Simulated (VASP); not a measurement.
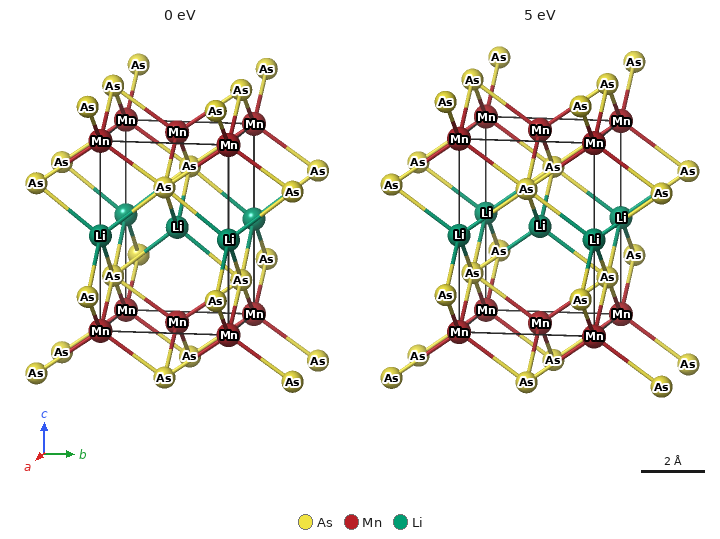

A crystal of LiMnAs (set up in P4/nmm), relaxed (cell and atoms) with several values of the Hubbard U on Mn d. The picture shows the first and the last member. The picture is a ball-and-stick view of the cell of the calculation, seen slightly off an axis.

Computed with VASP 6.6.1: PBE, VASP PAW PBE potentials, recommended. Settings: plane-wave cutoff 600 eV; k-point mesh 5 × 5 × 4; occupations fermi-dirac; smearing width 0.05 eV; collinear spin.

| Hubbard U (eV) | volume (Å³/atom) | a (Å) | c (Å) |
| --- | --- | --- | --- |
| 0 | 17.560 | 4.148 | 6.123 |
| 2 | 18.753 | 4.267 | 6.179 |
| 3 | ? | ? | ? |
| 4 | 19.543 | 4.345 | 6.210 |
| 5 | 19.842 | 4.373 | 6.225 |

Estimate the missing row from the others, and compare with the calculation.

Answer. A parabola through three neighbouring rows (2, 4, 5) gives, with Lagrange weights, (0.3333)(18.753) + (1.0000)(19.543) + (−0.3333)(19.842) = 19.180 Å³/atom. The calculation gives 19.191 Å³/atom (a = 4.312 Å, c = 6.193 Å). The estimate is 0.011 Å³/atom too low. From the first member to the last: As–Mn 2.523 → 2.679 Å, As–Li 2.635 → 2.689 Å.

The whole series:

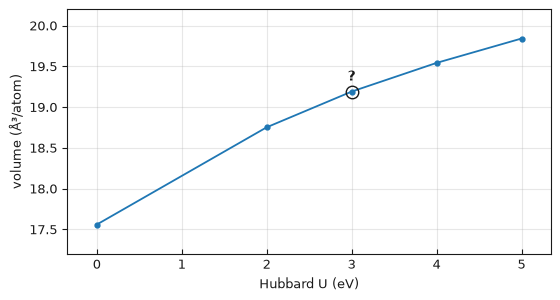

Wall-clock times with 6 atoms in the input: PBE+U cell relaxation (4 runs), 3.2 to 7.6 min each; PBE cell relaxation, 9.5 min. They ran on one MPI rank of Intel Xeon Platinum 8488C (Sapphire Rapids). Launch command: `mpirun -np 1 vasp_std > vasp.out`. Each time covers all that its run computed. The hosts were shared with other jobs, which can slow a run.
